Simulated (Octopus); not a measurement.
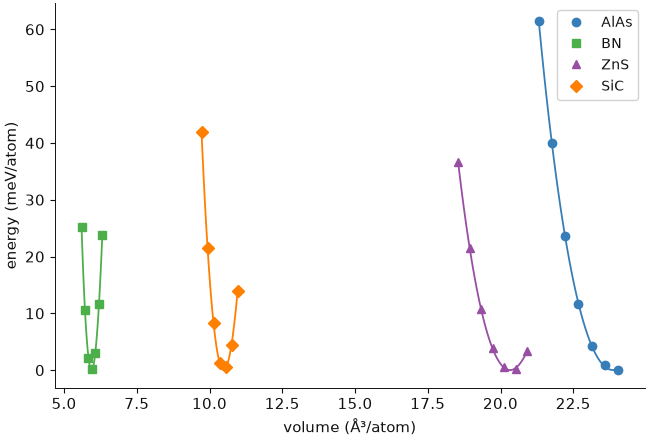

Method: DFT on a real-space grid with pseudopotentials, no spin polarisation; energies at scaled volumes of the given cell, shape and fractions fixed, counted from the fit's minimum, third-order Birch-Murnaghan fit (Octopus 16.4). Level: PBE.

| setting | value |
| --- | --- |
| occupations | Fermi–Dirac |
| smearing width | 0.05 eV |
| potentials | pseudodojo_pbe |

Caption: Energy against volume, with one curve for each compound, for AlAs, BN, SiC and ZnS (all in space group F-43m (No. 216)).

Settings that differ: AlAs: k mesh 8×8×8; BN: k mesh 13×13×13; ZnS: k mesh 9×9×9; SiC: k mesh 10×10×10.

The fitted equilibrium volumes, smallest first, are BN 5.946, SiC 10.487, ZnS 20.328, AlAs 23.866 Å³/atom. The fitted bulk moduli, smallest first, are AlAs 57.5, ZnS 65.7, SiC 217.8, BN 367.4 GPa.

Timing: 32 timed runs behind this (PBE equation of state; inputs of 2 atoms) needed 2.7 to 42 min of wall time each (median 3.9 min), on one thread of various Arm Neoverse and Intel Xeon processors. The hosts were shared, so the times are rough.
